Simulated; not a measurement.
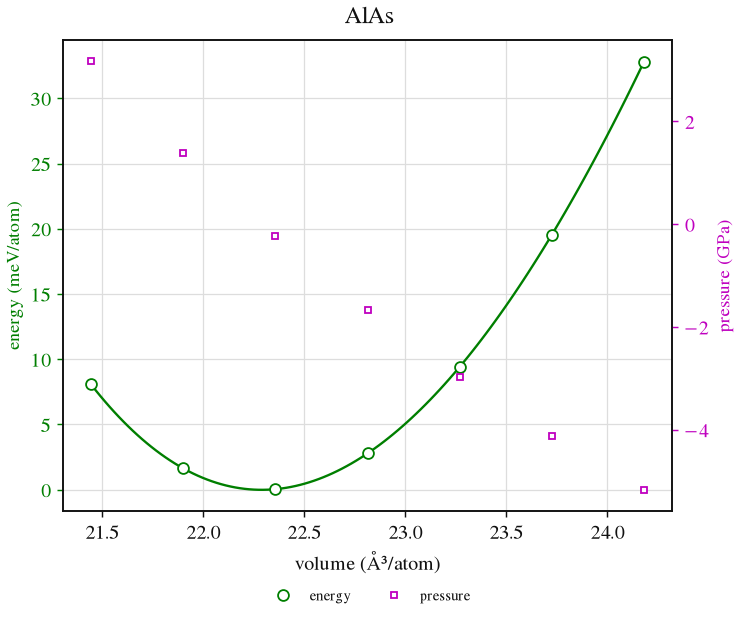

The figure shows the energy and pressure against volume for AlAs, space group P6_3mc (No. 186).

Cell as given: a = 4.002 Å, b = 4.002 Å, c = 6.578 Å, α = 90.00°, β = 90.00°, γ = 120.00°; 4 atoms.

How it was computed, with an electronic-structure code: plane-wave DFT, no spin polarisation; energies at scaled volumes of the given cell, shape and fractions fixed, counted from the fit's minimum, third-order Birch-Murnaghan fit. Level: LDA.

k mesh 8×8×4; occupations Fermi–Dirac; smearing width 0.05 eV; potentials built-in PAW; wave cutoff 420 eV; density cutoff 1680 eV.

Q: How stiff is the solid, and where is its volume at rest?

A: A third-order Birch–Murnaghan fit gives V0 = 22.29 Å³/atom, B0 = 75.6 GPa and B′ = 4.3.

Q: How does the pressure vary with volume?

A: It falls from 3.17 GPa at volume 21.44 Å³/atom to −5.17 GPa at 24.18 Å³/atom, and changes sign near 22.29 Å³/atom.

Keep in mind: the atomic fractions, and in a volume scan the shape, are frozen while scaling, which makes layered, chain and framework solids too stiff.

Cost: a run of the LDA equation of state behind this (4 atoms in its input) needed 22 s of wall time on one thread of Intel Xeon at 2.3 GHz. The host was shared with other jobs. The program was a development build.
